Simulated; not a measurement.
# ZnGe12Sb7Te24: single-point calculation (part 1 of 3)

The run: single-point calculation of ZnGe12Sb7Te24 (defect cell, 44 atoms in the cell). Method and program: DFT PBE, scalar-relativistic, plane waves, PAW, spin-polarised.

The structure derives from a Materials Project entry.

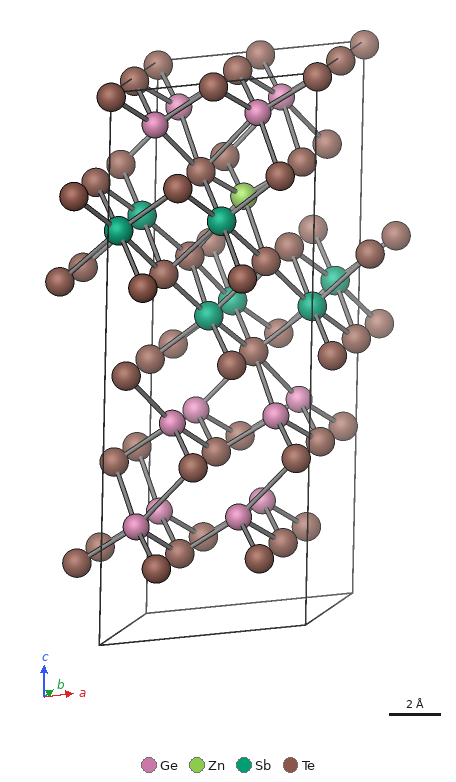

The structure as given in the input (ball-and-stick view of the cell of the calculation, seen slightly off an axis; bonded neighbours outside the cell are drawn too). An atom can appear more than once, as a periodic image.

Key numbers:

```csv
quantity,value
outcome,converged
electrons treated,669
free energy,−267774.0845 eV
Fermi energy,8.447 eV
gap on the k-point mesh,none (metallic)
net moment of the cell,0.00 μB
integrated absolute moment,0.00 μB
largest force (length of the vector),0.040 eV/Å
hardware,"8 threads of Arm Neoverse V1, 24 GiB of memory available, shared host"
wall time,3 min (CPU time 23 min)
peak memory,11 GiB
```

Notes on the run: starting moments were lost or changed.

The input:
```yaml
crystal:
  lattice:
    - [-4.259536, -7.377732, 0.0]
    - [4.259536, -7.377732, 0.0]
    - [0.0, -2.459244, 21.643568]
  atoms:
    - { symbol: Ge, position: [0.7719017788, 0.7726445881, 0.372124249] }
    - { symbol: Ge, position: [0.773021161, 0.2716918589, 0.371273623] }
    - { symbol: Ge, position: [0.2711216037, 0.7736512209, 0.3713264883] }
    - { symbol: Ge, position: [0.2709521508, 0.2709539644, 0.3764758762] }
    - { symbol: Ge, position: [0.6346131291, 0.6350664573, 0.2015632792] }
    - { symbol: Ge, position: [0.633014527, 0.1357155118, 0.2012435955] }
    - { symbol: Ge, position: [0.1353366977, 0.6333973735, 0.2012051262] }
    - { symbol: Ge, position: [0.136172137, 0.1366669803, 0.2016797564] }
    - { symbol: Ge, position: [0.6764923052, 0.6758115021, 0.9283937746] }
    - { symbol: Ge, position: [0.6756780061, 0.1778177544, 0.9289612531] }
    - { symbol: Ge, position: [0.1789641457, 0.6747733525, 0.9288787442] }
    - { symbol: Ge, position: [0.1773206462, 0.177278464, 0.9251878537] }
    - { symbol: Zn, position: [0.5356391119, 0.5338543604, 0.762329807], spin: 0.2 }
    - { symbol: Sb, position: [0.5411369715, 0.0412442235, 0.7452881513] }
    - { symbol: Sb, position: [0.041756386, 0.5404892659, 0.7452952652] }
    - { symbol: Sb, position: [0.0418741365, 0.0414321822, 0.7465468119] }
    - { symbol: Sb, position: [0.9047133134, 0.9045058897, 0.5745478511] }
    - { symbol: Sb, position: [0.9082549297, 0.4074903953, 0.5566223062] }
    - { symbol: Sb, position: [0.407289953, 0.908606803, 0.5562922171] }
    - { symbol: Sb, position: [0.4066230973, 0.4067530111, 0.5581430171] }
    - { symbol: Te, position: [0.7203256713, 0.7203650938, 0.6528628564] }
    - { symbol: Te, position: [0.7169858974, 0.239512917, 0.6546682717] }
    - { symbol: Te, position: [0.2383744555, 0.7177116073, 0.6541964617] }
    - { symbol: Te, position: [0.2248588759, 0.2248124608, 0.6501675865] }
    - { symbol: Te, position: [0.861619844, 0.861306904, 0.8255875259] }
    - { symbol: Te, position: [0.8532971174, 0.3668584666, 0.8221713995], spin: 0.2 }
    - { symbol: Te, position: [0.3678522531, 0.8519388166, 0.8219089701], spin: 0.2 }
    - { symbol: Te, position: [0.3634450644, 0.3630031829, 0.8229326559], spin: 0.2 }
    - { symbol: Te, position: [0.948995256, 0.9494500181, 0.3063944455] }
    - { symbol: Te, position: [0.9523784413, 0.4485535804, 0.307637886] }
    - { symbol: Te, position: [0.4480523148, 0.9528638139, 0.3075791112] }
    - { symbol: Te, position: [0.4477375359, 0.4483035595, 0.3079139873] }
    - { symbol: Te, position: [0.5003347703, 0.4996153917, 0.9935045983] }
    - { symbol: Te, position: [0.4968780463, 0.0004200372, 0.9923288625] }
    - { symbol: Te, position: [0.0012483335, 0.4960252559, 0.9923042249] }
    - { symbol: Te, position: [0.0012623201, 0.0004943092, 0.9921215422] }
    - { symbol: Te, position: [0.5876774089, 0.5876974852, 0.4760728988] }
    - { symbol: Te, position: [0.5959440388, 0.0836866939, 0.4800718903] }
    - { symbol: Te, position: [0.0830367614, 0.5966601044, 0.4803784727] }
    - { symbol: Te, position: [0.08382578, 0.084267106, 0.4794729391] }
    - { symbol: Te, position: [0.8113645842, 0.811804646, 0.1378000675] }
    - { symbol: Te, position: [0.8123852959, 0.3120430812, 0.1377733618] }
    - { symbol: Te, position: [0.3116260953, 0.8128615276, 0.1377669586] }
    - { symbol: Te, position: [0.3116622979, 0.3118992895, 0.1364036792] }
magnetization:
  spin_polarized: true
basis:
  ecutwfc: 420
  fft_grid_basis: typed
kpoints:
  mp_grid: { grid: [2, 2, 1] }
hamiltonian:
  xc: pbe
  pseudopotentials: { kind: paw }
scf:
  occupations: { method: gaussian, width: 0.05 }
output:
  forces: true
  stress: false
  eigenvalues: true
  bader: true
  write_density: true
  volumetric_format: npy
  populations: true
```

Launched with:
```bash
dft run input.yaml --threads 8 --pin off --max-ram 16384MiB --backend cpu --events-out ev --progress --plain --runs-dir out
```

Log:
```
Engine: dft, aarch64-unknown-linux-gnu
Pseudopotentials: kind: paw
Pseudopotential: Ge, paw, valence charge 14, recommended cutoff 420 eV (normal), Ge.paw
Pseudopotential: Zn, paw, valence charge 12, recommended cutoff 420 eV (normal), Zn.paw
Pseudopotential: Sb, paw, valence charge 15, recommended cutoff 420 eV (normal), Sb.paw
Pseudopotential: Te, paw, valence charge 16, recommended cutoff 420 eV (normal), Te.paw
Functional definition: PBE
  parameter kappa = 0.804
  parameter beta = 0.06672455060314922
  exchange = pbe_x(kappa = kappa, mu = beta*pi^2/3)
  correlation = pbe_c(beta = beta)
Crystal: 44 atoms, lattice volume = 1360.329 Å³
Basis set: ecut = 420 eV, 26641 PW (Γ), exchange–correlation on 120×120×300 points (8 copies of the dense FFT grid, shifted against one another)
Bands: 402, of which v1, the nominal top of the filled ones, is band 335 counted from 1 (334 counted from 0)
Symmetry: 1 space group operations
Space group: P1 (ITA 1), of the structure as read, at distance tolerance 1.1e-4 Å
Magnetic group: BNS 1.1 (UNI 1), of the structure as read, at distance tolerance 1.1e-4 Å
k-points: 4
Non-local potential: Ge, projectors of the file, l = 0: 2, l = 1: 2, l = 2: 3, l = 3: 1
Non-local potential: Zn, projectors of the file, l = 0: 2, l = 1: 2, l = 2: 3, l = 3: 1
Non-local potential: Sb, projectors of the file, l = 0: 2, l = 1: 2, l = 2: 2, l = 3: 2
Non-local potential: Te, projectors of the file, l = 0: 2, l = 1: 2, l = 2: 2, l = 3: 2
PAW form: soft (Blöchl's): semilocal exchange-correlation on the pseudo side does not see the compensation charge
PAW one-centre angular grid: Ge, 590 points (default); XC on 64 Gauss nodes
PAW one-centre angular grid: Zn, 590 points (default); XC on 64 Gauss nodes
PAW one-centre angular grid: Sb, 590 points (default); XC on 64 Gauss nodes
PAW one-centre angular grid: Te, 590 points (default); XC on 64 Gauss nodes
Initial density: superposition of atomic densities (chi_scale 0.1, normalization cell, long waves kept (reshape's long-wave potential 0.44 eV rms))
Starting moments: Σ|m| = 0.8 μB on 4 of 44 sites
Initial wavefunctions: pseudopotential atomic-orbital guess
Functional: x = pbe(κ = 0.804, μ = 0.2195149727645171), c = pbe(β = 0.06672455060314922)
SCF iter   1: F=—  HF=-267775.854235 eV  |F-HF|=—  |Δ(HF+E_count)|=         —  Δρ=1.01e-2 (↑8.30e-3 ↓1.01e-2)  dr2=2.35e1  dr2_m=1.54e-1  M=0.069 μB ∫|m|=0.115 μB  β_m=0.30  ethr=3.10e-3  ⟨swp⟩=6.0  Hψ=11882  notcnv=0  defer=15
preconditioner: auto → Kerker (q_TF=auto, 2.424 Å⁻¹)  [metal: Δε(μ)=0.021 eV  Ē_g=8.375 eV  σ=0.050 eV  W_gap=0.23  n_scr=334 (ndim 8)  ℏωp=15.6 eV  f_vac=0.009  D(μ)=18.18/eV (n_scr^D=86)]
spin=Collinear: Kerker preconditioning applied to the charge; magnetization (m = ρ↑ − ρ↓) channel mixes plain (no charge-response kernel on spin).
SCF iter   2: F=—  HF=-267775.225508 eV  |F-HF|=—  |Δ(HF+E_count)|=   6.29e-1  Δρ=7.43e-3 (↑6.55e-3 ↓7.43e-3)  dr2=1.66e1  dr2_m=7.67e-2  M=0.039 μB ∫|m|=0.080 μB  β_m=0.30  ethr=3.10e-3  ⟨swp⟩=1.0  Hψ=3704  notcnv=0  defer=40
SCF iter   3: F=—  HF=-267774.255463 eV  |F-HF|=—  |Δ(HF+E_count)|=   9.70e-1  Δρ=3.31e-3 (↑3.31e-3 ↓2.17e-3)  dr2=2.75e0  dr2_m=3.83e-2  M=0.007 μB ∫|m|=0.055 μB  β_m=0.30  ethr=2.48e-3  ⟨swp⟩=2.2  Hψ=3434  notcnv=0  defer=60
SCF iter   4: F=—  HF=-267774.194521 eV  |F-HF|=—  |Δ(HF+E_count)|=   6.09e-2  Δρ=2.40e-3 (↑2.40e-3 ↓2.01e-3)  dr2=1.61e0  dr2_m=1.92e-2  M=0.005 μB ∫|m|=0.041 μB  β_m=0.30  ethr=4.11e-4  ⟨swp⟩=2.0  Hψ=4391  notcnv=0  defer=498
SCF iter   5: F=—  HF=-267774.113831 eV  |F-HF|=—  |Δ(HF+E_count)|=   8.07e-2  Δρ=1.33e-3 (↑1.29e-3 ↓1.33e-3)  dr2=4.91e-1  dr2_m=9.61e-3  M=0.004 μB ∫|m|=0.031 μB  β_m=0.30  ethr=2.41e-4  ⟨swp⟩=2.0  Hψ=2842  notcnv=0  defer=498
SCF iter   6: F=—  HF=-267774.090893 eV  |F-HF|=—  |Δ(HF+E_count)|=   2.29e-2  Δρ=1.09e-3 (↑9.81e-4 ↓1.09e-3)  dr2=1.40e-1  dr2_m=4.82e-3  M=0.003 μB ∫|m|=0.024 μB  β_m=0.30  ethr=7.35e-5  ⟨swp⟩=2.0  Hψ=2858  notcnv=0  defer=498
SCF iter   7: F=—  HF=-267774.090243 eV  |F-HF|=—  |Δ(HF+E_count)|=   6.50e-4  Δρ=6.97e-4 (↑6.19e-4 ↓6.97e-4)  dr2=3.05e-2  dr2_m=2.42e-3  M=0.002 μB ∫|m|=0.019 μB  β_m=0.30  ethr=2.09e-5  ⟨swp⟩=2.0  Hψ=6262  notcnv=0  defer=498
SCF iter   8: F=—  HF=-267774.088116 eV  |F-HF|=—  |Δ(HF+E_count)|=   2.13e-3  Δρ=4.32e-4 (↑4.31e-4 ↓4.32e-4)  dr2=1.98e-2  dr2_m=1.22e-3  M=0.001 μB ∫|m|=0.015 μB  β_m=0.30  ethr=4.56e-6  ⟨swp⟩=2.0  Hψ=3078  notcnv=0  defer=498
Mixer restart at iter 8: flushing history
spin-set hold released at iteration 8 (site moments contracting): the magnetisation degrees of freedom join the quasi-Newton model from the next iteration; the mixer history was flushed
SCF iter   9: F=—  HF=-267774.086158 eV  |F-HF|=—  |Δ(HF+E_count)|=   1.96e-3  Δρ=3.12e-4 (↑2.94e-4 ↓3.12e-4)  dr2=1.73e-2  dr2_m=6.12e-4  M=0.001 μB ∫|m|=0.012 μB  β_m=0.56  ethr=2.96e-6  ⟨swp⟩=1.0  Hψ=2718  notcnv=0  defer=498
preconditioner: auto → Resta (q_TF=auto, 2.424 Å⁻¹)  ε∞=4.6  [insulator: Δε(μ)=0.160 eV  Ē_g=8.257 eV  σ=0.050 eV  W_gap=0.51  n_scr=334 (ndim 8)  ℏωp=15.6 eV  f_vac=0.020  D(μ)=12.64/eV (n_scr^D=50)  ε∞_Penn≈4.6]
spin=Collinear: Resta preconditioning applied to the charge; magnetization (m = ρ↑ − ρ↓) channel mixes plain (no charge-response kernel on spin).
SCF iter  10: F=—  HF=-267774.086063 eV  |F-HF|=—  |Δ(HF+E_count)|=   9.47e-5  Δρ=1.63e-4 (↑1.63e-4 ↓1.45e-4)  dr2=3.02e-2  dr2_m=1.40e-5  M=0.000 μB ∫|m|=0.004 μB  β_m=0.44  ethr=2.59e-6  ⟨swp⟩=2.0  Hψ=3360  notcnv=0  defer=498
SCF iter  11: F=—  HF=-267774.084764 eV  |F-HF|=—  |Δ(HF+E_count)|=   1.30e-3  Δρ=7.67e-5 (↑7.67e-5 ↓7.39e-5)  dr2=1.78e-3  dr2_m=6.29e-6  M=0.000 μB ∫|m|=0.004 μB  β_m=0.51  ethr=2.59e-6  ⟨swp⟩=2.0  Hψ=3138  notcnv=0  defer=498
SCF iter  12: F=—  HF=-267774.084829 eV  |F-HF|=—  |Δ(HF+E_count)|=   6.53e-5  Δρ=3.98e-5 (↑3.98e-5 ↓3.90e-5)  dr2=3.71e-4  dr2_m=2.42e-7  M=0.000 μB ∫|m|=0.002 μB  β_m=0.58  ethr=2.66e-7  ⟨swp⟩=2.0  Hψ=3174  notcnv=0  defer=498
SCF iter  13: F=—  HF=-267774.084921 eV  |F-HF|=—  |Δ(HF+E_count)|=   9.17e-5  Δρ=2.48e-5 (↑2.25e-5 ↓2.48e-5)  dr2=6.65e-4  dr2_m=3.65e-7  M=0.000 μB ∫|m|=0.000 μB  β_m=0.47  ethr=5.54e-8  ⟨swp⟩=2.0  Hψ=3598  notcnv=0  defer=498
SCF iter  14: F=—  HF=-267774.084899 eV  |F-HF|=—  |Δ(HF+E_count)|=   2.17e-5  Δρ=1.52e-5 (↑1.20e-5 ↓1.52e-5)  dr2=1.47e-5  dr2_m=6.13e-7  M=0.000 μB ∫|m|=0.000 μB  β_m=0.60  ethr=5.54e-8  ⟨swp⟩=2.0  Hψ=3120  notcnv=0  defer=498
SCF iter  15: F=—  HF=-267774.084490 eV  |F-HF|=—  |Δ(HF+E_count)|=   4.10e-4  Δρ=6.58e-6 (↑6.58e-6 ↓4.90e-6)  dr2=1.63e-6  dr2_m=3.07e-8  M=0.000 μB ∫|m|=0.000 μB  β_m=0.58  ethr=2.20e-9  ⟨swp⟩=2.0  Hψ=4174  notcnv=0  defer=498
SCF iter  16: F=—  HF=-267774.084491 eV  |F-HF|=—  |Δ(HF+E_count)|=   9.64e-7  Δρ=1.85e-6 (↑1.81e-6 ↓1.85e-6)  dr2=2.20e-7  dr2_m=6.44e-10  M=0.000 μB ∫|m|=0.000 μB  β_m=0.62  ethr=2.44e-10  ⟨swp⟩=2.0  Hψ=4156  notcnv=0  defer=498
SCF iter  17: F=-267774.084491 eV  HF=-267774.084491 eV  |F-HF|=4.41e-8  |Δ(HF+E_count)|=   2.62e-7  Δρ=1.34e-6 (↑1.34e-6 ↓1.34e-6)  dr2=8.02e-8  dr2_m=1.57e-10  M=0.000 μB ∫|m|=0.000 μB  ethr=1.49e-11  ⟨swp⟩=13.2  Hψ=16670  notcnv=0
SCF 1 converged in 17 iterations: F = -267774.084491 eV  dr2 = 8.02e-8
  greatest PAW one-centre occupation: 0.998 electrons in one spin orbital (limit 2), on the Ge atom at site 11 (counted from 0), in its partial waves of l = 2
```

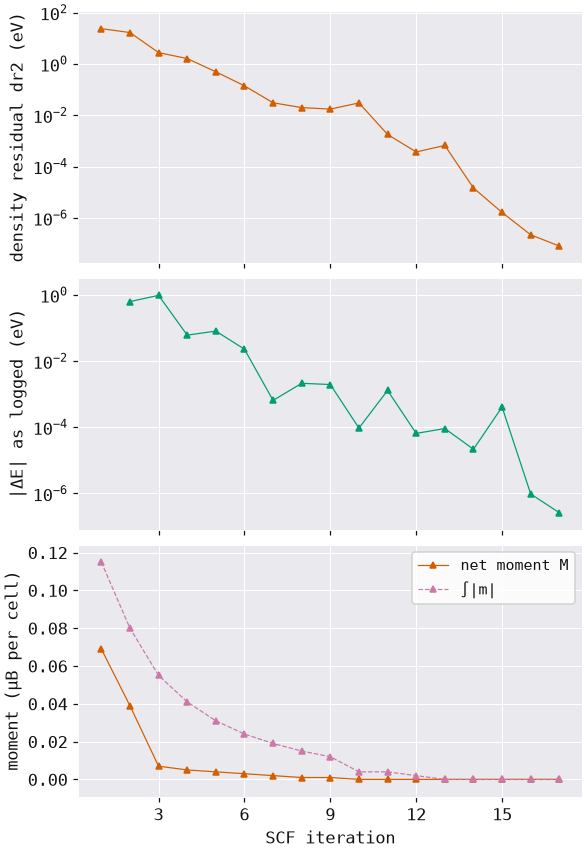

Convergence of the self-consistent field: density residual dr2, size of the energy change and magnetic moment against the SCF iteration. The residual falls almost steadily, with no more than small rises. The net moment stays at 0.0 μB per cell, and ∫|m| falls to zero.

```
WARN: the starting moments were not kept: the SCF closed with an absolute magnetisation of 5.1e-5 μB, where they sum to 0.8 μB in size (4 sites). That is at most 0.1 of that sum. Measured as dr2_m measures the in/out step, that magnetisation stands 2.7e-11 eV from none, at or under the dr2_threshold of 1.0e-7 eV: it is no larger than a step whose dr2_m would equal this threshold. The system may hold no moment; this SCF shows only that its start led to no more than that. To try another start: raise the starting moments (crystal.atoms[].spin, magnetization.per_species, magnetization.initial_magnetization, or on a non-collinear deck that types none of these the spinor_matrix: blocks that start its atoms; where the total moment is fixed, keep their sum and leave initial_magnetization as it is; typed ones take the place of any that the run laid by itself, positive ones on a crystal's lanthanoids without a Hubbard term where scf.initial_density.shell_occupations: [] is typed) or, if the notice of its spin-set hold's release reads "site moments contracting" or "site moments show no strong build", lengthen the hold (scf.mixing.spin_hold: { on: { confirm: 4 } }). Each may lead to a state that holds a moment. A second SCF, from the converged charge density, with the starting moments and any scf.initial_density.shell_occupations laid on it anew, would have followed, and was not run: the deck does not ask for one (magnetization.retry_lost_moments is false, the default). To let it run, set magnetization.retry_lost_moments: true and run the deck again, where that key's refused combinations let it; where memory then withholds it, that run's warning says so.
SCF converged after 17 iterations
Magnetization: 0.0000 μB (334.5000 up, 334.5000 down)
Absolute magnetization: 0.0001 μB (∫|ρ↑−ρ↓|, with the PAW one-centre terms)
Spin contamination: 0.0000 ħ² per cell (⟨S²⟩ above its minimum at these occupations)
Per-site moments (μB) at R_I (Å): [(1.7050296545624117e-8, 1.1684070075890043), (7.75679964666784e-8, 1.1671526962735206), (7.34259478255758e-8, 1.1673368211978294), (1.0375280475776121e-7, 1.1765900606231836), (1.1831193877721706e-7, 1.1603409339710118), (1.1081091676834286e-7, 1.1648882068469921), (1.0998901327519336e-7, 1.1649015465052093), (7.036757654006259e-8, 1.1584118177101679), (-1.3725098457213948e-7, 1.1621109842880715), (-1.0988619786478714e-7, 1.164634303738474), (-1.0748897049914503e-7, 1.1639063983473612), (-2.669126736088906e-7, 1.1692955595512875), (-1.7338551560795576e-7, 1.1216465683320171), (2.063095481604314e-6, 1.2321361823955173), (2.0708617141925236e-6, 1.2319251929165798), (2.1205111733401338e-6, 1.2307514906126562), (-2.347787288415281e-7, 1.2549301324814994), (9.18844059112197e-8, 1.2332486275627426), (8.15962590611829e-8, 1.232072155217569), (1.000845802170114e-7, 1.237730617287699), (5.690718170914022e-7, 1.2549301324814994), (7.182216908520669e-7, 1.2789191746904771), (6.962477201625043e-7, 1.2729697140453742), (-1.2908683083297127e-8, 1.3046941845859532), (-2.3376040687857679e-7, 1.2374902564322943), (-3.4122878635247217e-6, 1.131454213641823), (-3.4137791454803925e-6, 1.1313318569382536), (-3.3250988496940458e-6, 1.1216465683320171), (8.129236401751724e-8, 1.1673912324935285), (9.725401354990436e-8, 1.1671526962735206), (9.217213759359368e-8, 1.1673368211978294), (1.2046463037374415e-7, 1.1681917220318325), (4.457851087702176e-7, 1.1621109842880715), (4.415409240794693e-7, 1.1661647682718421), (4.513696216694489e-7, 1.1670713931889773), (5.139293120287946e-7, 1.1680335980959562), (4.624389514656575e-7, 1.2441342854315707), (4.079606839908806e-7, 1.234418849140828), (4.090522944337807e-7, 1.2350953753169445), (3.8217713582961004e-7, 1.232072155217569), (2.2305887362187582e-7, 1.1603409339710118), (4.3828730050658615e-7, 1.1642251773069723), (4.2615798275014e-7, 1.164159654684596), (1.914140566057046e-7, 1.1584118177101679)]
Free energy (F): -267774.084491 eV
Harris-Foulkes:  -267774.084491 eV  (|F-HF|=4.41e-8)
Internal energy: -267774.068716 eV  (E = F + TS)
E sigma→0 (E₀):  -267774.076604 eV
Entropy (-TS):   -0.015775 eV (-0.359 meV/atom)
Fermi energy:    8.446796 eV
--- Per-component energies (eV) ---
  E_band       = -9552.131628
  E_kinetic    = 7195.460187
  E_local      = -74718.191003  (includes V_loc(G=0)·N_el)
  E_nonlocal   = 666.240408
  E_hartree    = 38945.878541
  E_xc         = -4978.702705
  E_vxc        = -3973.461011  (∫ρ·V_xc dr)
  E_paw        = -169925.094836  (= ΣΔE_a)
  E_vpaw       = -16613.923216  (= ΣTr[D̂ρ^β])
  E_aug_tail   = -0.001443  (compensation charges beyond the density's cutoff)
  E_ewald      = -64959.657864
  E_smearing   = -0.015775  (= −TS)
  E_closure    = 0.000000  (closes the sum)
  Σ components = -267774.084491   (vs F -267774.084491, Δ=0.00e0)
```
